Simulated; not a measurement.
System: ScPt₃.

Input

```
crystal:
  lattice:
    - [3.954, 0.0, 0.0]
    - [0.0, 3.954, 0.0]
    - [0.0, 0.0, 3.87492]
  atoms:
    - { symbol: Sc, position: [0.0, 0.0, 0.0] }
    - { symbol: Pt, position: [0.0, 0.5, 0.5] }
    - { symbol: Pt, position: [0.5, 0.0, 0.5] }
    - { symbol: Pt, position: [0.5, 0.5, 0.0] }
kpoints:
  mp_grid: { grid: [9, 9, 9] }
scf:
  occupations: { method: fermi_dirac, width: 0.03 }
hamiltonian:
  xc: pbesol
  pseudopotentials: { kind: paw }
output:
  forces: true
  stress: true
  eigenvalues: true
  efg: { contact_densities: true }
  write_density: true
  write_potential: true
  elf: true
  volumetric_format: npy
```

Run with:

```sh
dft run input.yaml --threads 1 --pin off --max-ram 4096MiB --backend cpu --events-out ev --progress --plain --runs-dir out
```

Below, planes, directions and counts refer to the conventional cell (a = 3.95 Å, b = 3.95 Å, c = 3.87 Å, α = 90.00°, β = 90.00°, γ = 90.00°).

Space group P4/mmm; changed on purpose from its base cell (zz strain of -2 %, PAW files); computed pressure about 5 GPa in this cell; computed without spin polarisation.

The calculation used DFT, PBEsol, PAW with the program's default frozen-core files, scalar-relativistic.

### What can the converged valence pseudo-density and electron localisation function tell about the bonding?

Sc–Pt (2.77 Å): the density is about 0.29 e/Å³ at the midpoint, with its minimum of 0.25 e/Å³ about 1.2 Å from Sc; the ELF is about 0.25 at the midpoint (no localised pair shows between them).

### Does the calculation make it a metal, or give it a gap?

It has no gap at the Fermi level in this calculation.

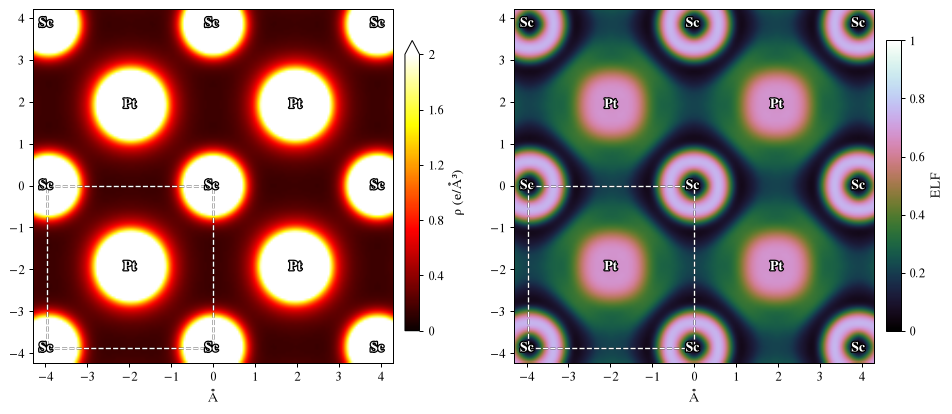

Computed valence pseudo-density and electron localisation function on the (010) plane of the conventional cell, in this order. 

Core electrons are frozen (PAW), and the valence fields are smoothed inside the atomic spheres.

Timing: the run behind this (4 atoms in its input) needed 16 s (wall time) on one thread of Arm Neoverse V1, with a peak memory of 0.49 GiB. The host was shared, so the time is rough. The program was a development build.
